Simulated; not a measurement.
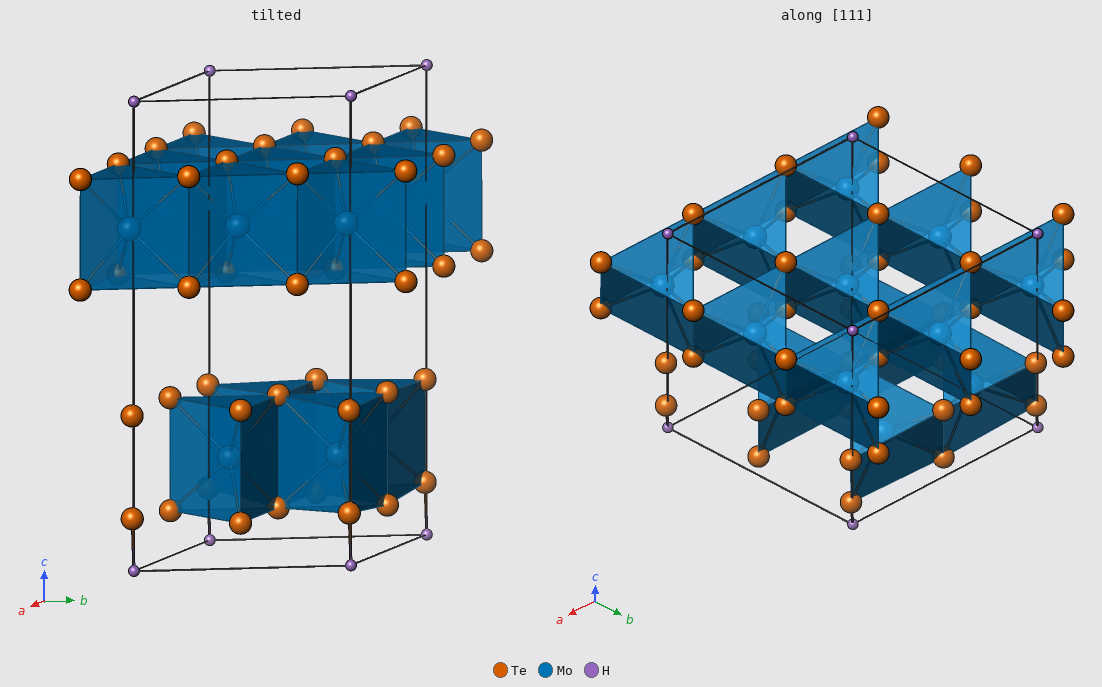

The image is a polyhedral drawing of a crystal, viewed slightly off an axis and along [111]. One simulation cell is framed, with atoms on its boundary repeated. A few atoms beyond the faces are included.

Explain the picture.

- The formula is Te16Mo8H.
- There is no symmetry operation other than the lattice translations (P1).
- One cell contains 16 Te, 8 Mo, 1 H, 25 atoms in all.
- The polyhedra are MoTe6 trigonal prisms; they share edges.
- Each Mo has six Te in a trigonal prismatic arrangement. Each H atom is coordinated by one Te.
- The contacts within bonding distance build Te8Mo4H and Te2Mo layers parallel to (001).

Provenance: a structure listed in the Materials Project, repeated into a supercell with a point defect put in. The atoms were relaxed in a fixed cell with DFT PBE, scalar-relativistic, plane waves, PAW.

The PBE relaxation behind this (25 atoms in its input) needed 5.1 min (wall time) on 4 threads of Intel Xeon Platinum 8375C (Ice Lake), with a peak memory of 3.3 GiB. The host was shared, and the program was a development build.
